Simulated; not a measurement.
CuMo$_{12}$S$_{26}$ (cell with a defect)

Input

```
crystal:
  lattice:
    - [-1.5925883304, -6.4363691089, -7.4383322291]
    - [-4.7777649912, 4.5974065063, -7.4383322291]
    - [6.3703533216, 1.8389626025, -7.4383322291]
  atoms:
    - { symbol: Cu, position: [0.9232966709, 0.769450517, 0.3079120555], spin: 1.0 }
    - { symbol: Mo, position: [0.8464483132, 0.5339609514, 0.6202620892] }
    - { symbol: Mo, position: [0.6878071052, 0.0818005507, 0.2310636978] }
    - { symbol: Mo, position: [0.6109232838, 0.8482230014, 0.5415223841] }
    - { symbol: Mo, position: [0.4614031513, 0.385314305, 0.1539499312] }
    - { symbol: Mo, position: [0.2356467046, 0.6926021593, 0.0724224898] }
    - { symbol: Mo, position: [0.7693345466, 0.3075569974, 0.9237758435] }
    - { symbol: Mo, position: [0.5391604589, 0.6154883927, 0.8460185359] }
    - { symbol: Mo, position: [0.3841292087, 0.1544296037, 0.4621050336] }
    - { symbol: Mo, position: [0.3082757575, 0.9236434951, 0.7687445933] }
    - { symbol: Mo, position: [0.1569069995, 0.45707713, 0.3866845399] }
    - { symbol: Mo, position: [0.0020691553, 0.0030608456, -0.0044613315] }
    - { symbol: Mo, position: [0.077489649, 0.2302830548, 0.6928911421] }
    - { symbol: S, position: [0.5198545267, 0.3660083729, 0.9044699113] }
    - { symbol: S, position: [0.4402305035, 0.1365553829, 0.2122147744] }
    - { symbol: S, position: [0.2904015367, 0.6737532359, 0.8248458881] }
    - { symbol: S, position: [0.2118376884, 0.4441201855, 0.1353632274] }
    - { symbol: S, position: [0.0592752685, 0.980883559, 0.7488757841] }
    - { symbol: S, position: [0.8275993898, 0.2863843497, 0.6750169213] }
    - { symbol: S, position: [0.3642603995, 0.9054291147, 0.5193450975] }
    - { symbol: S, position: [0.1347297129, 0.2104142457, 0.4438906531] }
    - { symbol: S, position: [0.9843408684, 0.7524311122, 0.0568909327] }
    - { symbol: S, position: [0.906277266, 0.5184293942, 0.368956253] }
    - { symbol: S, position: [0.7507478427, 0.0579915346, 0.9825817239] }
    - { symbol: S, position: [0.5979663393, 0.5969016889, 0.5964530731] }
    - { symbol: S, position: [0.6722755481, 0.8304947145, 0.2908926506] }
    - { symbol: S, position: [0.660078038, 0.5062318841, 0.0446934226] }
    - { symbol: S, position: [0.581350699, 0.2776742518, 0.3533053232] }
    - { symbol: S, position: [0.4315204056, 0.8148437848, 0.9659660837] }
    - { symbol: S, position: [0.3514162601, 0.5836860492, 0.2749157771] }
    - { symbol: S, position: [0.2003548535, 0.1219699929, 0.8899643677] }
    - { symbol: S, position: [0.9686899386, 0.4275045452, 0.8161357903] }
    - { symbol: S, position: [0.5053489831, 0.0465086996, 0.6604315313] }
    - { symbol: S, position: [0.2758161467, 0.3515028292, 0.5849702381] }
    - { symbol: S, position: [0.1223325917, 0.8904297277, 0.1948980964] }
    - { symbol: S, position: [0.0442758816, 0.6564365579, 0.5069479763] }
    - { symbol: S, position: [0.8903003925, 0.1975701062, 0.1221475877] }
    - { symbol: S, position: [0.7375322031, 0.7364542387, 0.7360316447] }
    - { symbol: S, position: [0.8102827117, 0.9684864378, 0.4288912662] }
  host:
    lattice:
      - [1.5925883304, 0.9194813013, 7.4383322291]
      - [-1.5925883304, 0.9194813013, 7.4383322291]
      - [0.0, -1.8389626025, 7.4383322291]
    atoms:
      - { symbol: Mo, position: [0.9997777681, 0.9997777681, 0.9997777681] }
      - { symbol: S, position: [0.4031330807, 0.4031330807, 0.4031330807] }
      - { symbol: S, position: [0.2630901512, 0.2630901512, 0.2630901512] }
basis:
  ecutwfc: 420
  xc_grid: 2
kpoints:
  mp_grid: { grid: [2, 2, 2], shift: [0.5, 0.5, 0.5] }
hamiltonian:
  xc: pbe
scf:
  occupations: { method: gaussian, width: 0.01 }
output:
  forces: true
  stress: false
  eigenvalues: true
  populations: true
  charged_corrections: { defect_position: [0.92329915, 0.769453, 0.30791454] }
  write_density: true
  write_potential: true
  elf: true
  volumetric_format: npy
magnetization:
  spin_polarized: true
relax:
  adjacent_minimum: "off"
  f_tol: 0.025
  max_steps: 45
```

Launched as:

```sh
dft run input.yaml --threads 4 --pin off --max-ram 10240MiB --backend cpu --events-out ev --progress --plain --runs-dir out
```

Spin-polarised.

Level of theory: DFT PBE, scalar-relativistic, plane waves, PAW.

In a PAW calculation such maps are meaningful between the atoms, not at the nuclei.

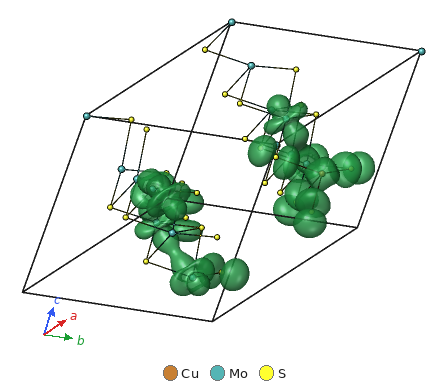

Figure 1. Isosurface of the spin density (up minus down) at +0.03 e/Å³ (green), seen at an oblique angle. Sticks mark near contacts.

Q: Describe the spin distribution.

A: The largest spin moments sit on Cu: +0.6 μB in one cell of 39 atoms, with smaller moments on other sites: Mo (up to +0.23 μB) and S (up to +0.23 μB): with much of the spin spread outside that site. The cell of the calculation (39 atoms) carries 5.0 μB of net spin moment.

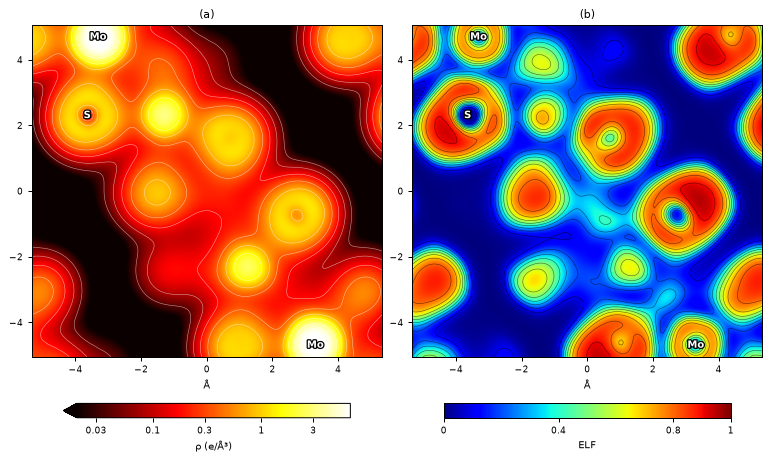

Figure 2. (a) valence pseudo-density; (b) electron localisation function on the (010) plane of the calculation cell.

Q: Read the bonding off the picture.

A: The plane passes through Mo and S nuclei.
Atoms just off the plane (Mo, 0.7 Å away and S, 0.3 Å away) can leave unmarked features too.
Mo–S (2.42 Å): ρ is about 0.6 e/Å³ halfway; the ELF peaks at about 0.85 in the valence shell of S, 0.8 Å from its nucleus, and is about 0.45 at the midpoint.
Between the atoms the lowest density in this plane is 0.003 e/Å³.
The features right at Mo lie inside the PAW spheres, where the map follows smoothed inner orbitals and isn't to be read closely.

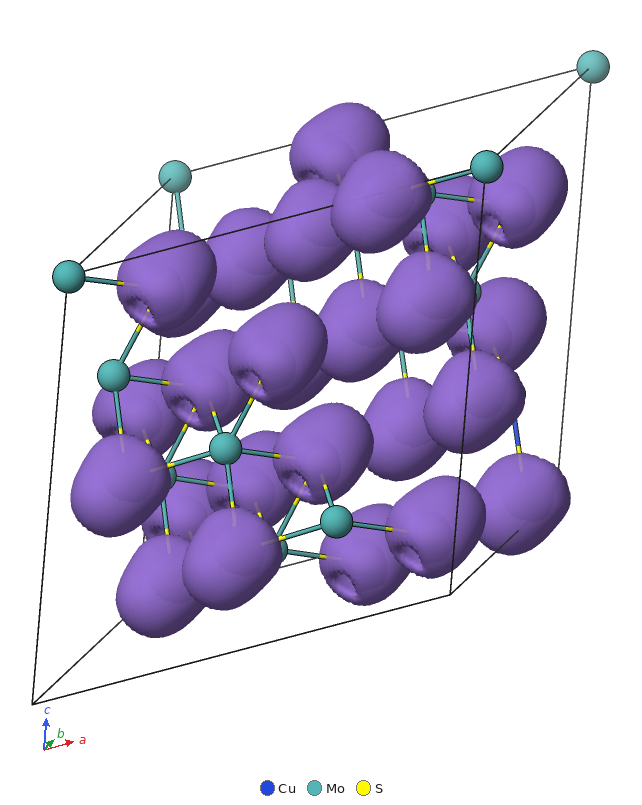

Figure 3. Isosurface of the ELF at 0.75 (purple), seen slightly off an axis. Only the valence region is drawn (cores and ρ < 0.01 e/Å³ removed). Sticks mark near contacts.

Q: Where are the electrons localised?

A: The ELF exceeds this value in 26 regions wrapped around S (the valence shell of each), counted in one cell of 39 atoms. Regions shared between cells count once. Along the contacts the grid gives the following. Mo–S (2.40 Å): the ELF peaks at about 0.85 in the valence shell of S, 0.8 Å from its nucleus, and is about 0.45 at the midpoint. Cu–S (2.42 Å): the ELF peaks at about 0.85 in the valence shell of S, 0.8 Å from its nucleus, and is about 0.45 at the midpoint.

Timing: the PBE relaxation behind this (39 atoms in its input) took 7.4 min (wall time) on 4 threads of AMD EPYC (Zen 3), with a peak memory of 3.5 GiB. The machine was shared, and the program was a development build.
